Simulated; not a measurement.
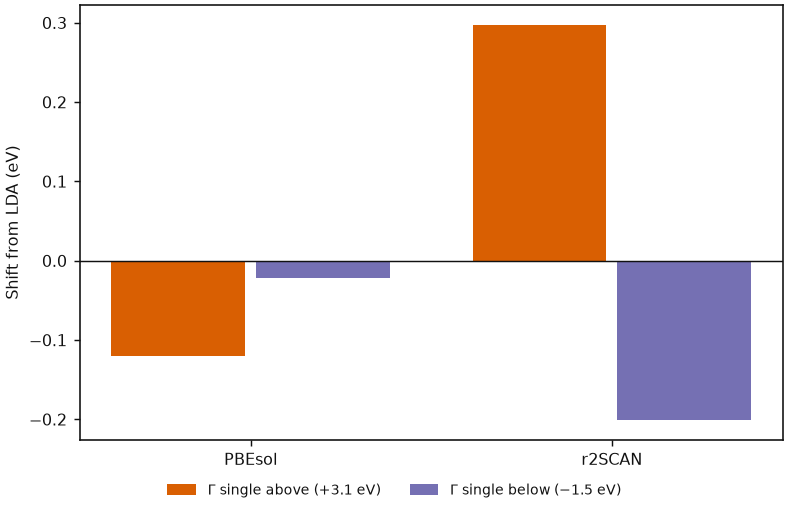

Levels near the Fermi level of Ge, space group Fmmm, 4 atoms in the primitive cell (a = 5.87 Å, b = 5.75 Å, c = 3.90 Å, α = 72.06°, β = 68.71°, γ = 39.23°), a metal, by three methods on one cell, as shifts from LDA. Each level is counted from the Fermi level of its run and named by k point, degeneracy (spin aside) and side; the legend gives its LDA energy. The cell is at −5 GPa in LDA.

> Which method departs most from LDA, and how?

r2SCAN: it moves Γ single above by +0.30 eV and Γ single below by −0.20 eV. At these levels the other method stays within 0.12 eV of LDA.

```csv
method,Γ single above (eV),Γ single below (eV)
LDA,3.06,−1.52
PBEsol,2.94,−1.55
r2SCAN,3.35,−1.73
```

Settings. LDA: all-electron LAPW, 7×7×7 k mesh, Fermi-Dirac smearing of 0.05 eV. PBEsol: all-electron LAPW, 7×7×7 k mesh, Fermi-Dirac smearing of 0.05 eV. r2SCAN: all-electron LAPW, 7×7×7 k mesh, Fermi-Dirac smearing of 0.05 eV. No run carries moments or holds spin-orbit coupling.

This isn't the form of Ge at room conditions, which is diamond. The Fermi levels are those of this mesh and smearing.

Wall time of the runs with 4 atoms in the input: PBEsol band structure, 45 s; LDA band structure, 46 s; r2SCAN band structure, 52 s. They ran on 2 threads of Arm Neoverse V1. Each time covers all that its run computed. The hosts were shared with other jobs. The program was a development build.
